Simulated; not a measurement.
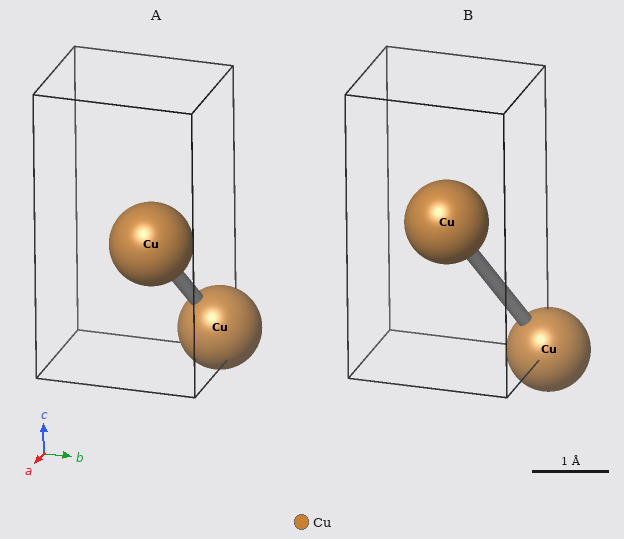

Two geometries of solid Cu (set up in P-1), drawn at one scale. One is the start of a relaxation, the other its converged end. Style: ball-and-stick. Shown: the cell of the calculation, reduced to other axes, slightly off an axis. Lengths and directions refer to the drawn axes.

Computed with DFT PBEsol, scalar-relativistic, plane waves, PAW. Set-up: plane-wave cutoff 420 eV; k-point mesh 14 × 14 × 8; occupations gaussian; smearing width 0.15 eV; no spin polarisation; atoms relaxed in a fixed cell; force threshold 0.01 eV/Å; at most 80 steps.

Which geometry has the lower energy?

Answer. Structure B is the relaxed one. Case: a zone-boundary wave of random shape, sigma 0.4 Å; relaxed back. Over 4 accepted moves (5 points after the start) the energy falls by 5.029 eV per cell of the calculation. The largest force component goes from 13 to 0.002 eV/Å. 1 step only repeated the SCF at the same geometry. The largest moves, 0.40 Å, are those of Cu atoms. The cell stays as it was. Near-neighbour distances that change, for instance: Cu–Cu 3.262 → 2.455 Å, Cu–Cu 1.649 → 2.455 Å, Cu–Cu 3.268 → 2.713 Å, Cu–Cu 2.329 → 2.727 Å. New near contacts form, among them: Cu–Cu (3.26 → 2.46 Å). Within 0.06 Å the space group is P-1 at the start and I4/mmm at the end; at a tighter tolerance it can be lower. Cost: 36 s on 2 threads of Intel(R) Xeon(R) 6975P-C (Granite Rapids), with other jobs on the host, peak memory 0.67 GiB.
